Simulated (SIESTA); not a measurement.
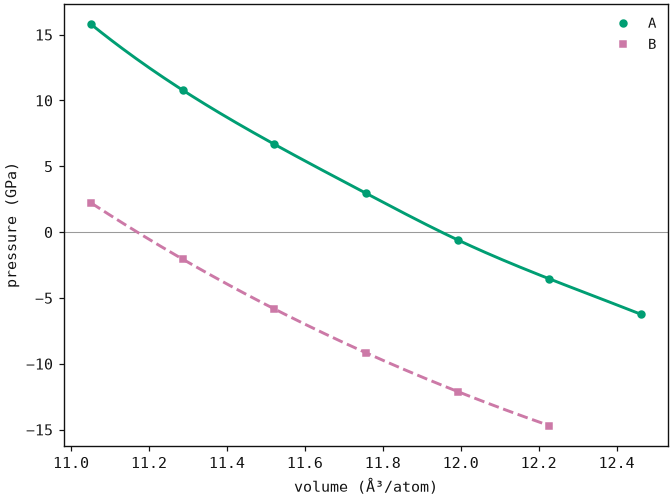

The figure shows the pressure against volume, with one curve for each functional, for ZnSnO₃ (space group R3c). The labels are replaced by letters. In alphabetical order the cases are: LDA; PBE.

Method: DFT in numerical atomic orbitals with pseudopotentials, no spin polarisation; energies at scaled volumes of the given cell, shape and fractions fixed, counted from the fit's minimum, third-order Birch-Murnaghan fit (SIESTA 5.4.2). All runs: no spin polarisation.

| setting | value |
| --- | --- |
| occupations | Fermi–Dirac |
| smearing width | 0.05 eV |
| potentials | PseudoDojo 0.4 standard, converted to PSML, two zetas on semicore shells |

Which letter stands for which functional?

Answer. A: PBE; B: LDA.

Keep in mind: mulliken charges of long orbitals; short basis over semicore shells; valence orbitals made in semicore potential; the atomic fractions, and in a volume scan the shape, are frozen while scaling, which makes layered, chain and framework solids too stiff.

Cost: 15 timed runs behind this (inputs of 10 atoms) took 2.5 to 60 min of wall time each (median 9 min), on one thread of Intel Xeon 6975P-C (Granite Rapids) or Intel Xeon at 2.5 GHz (Skylake/Cascade Lake). The hosts were shared, so the times are rough.
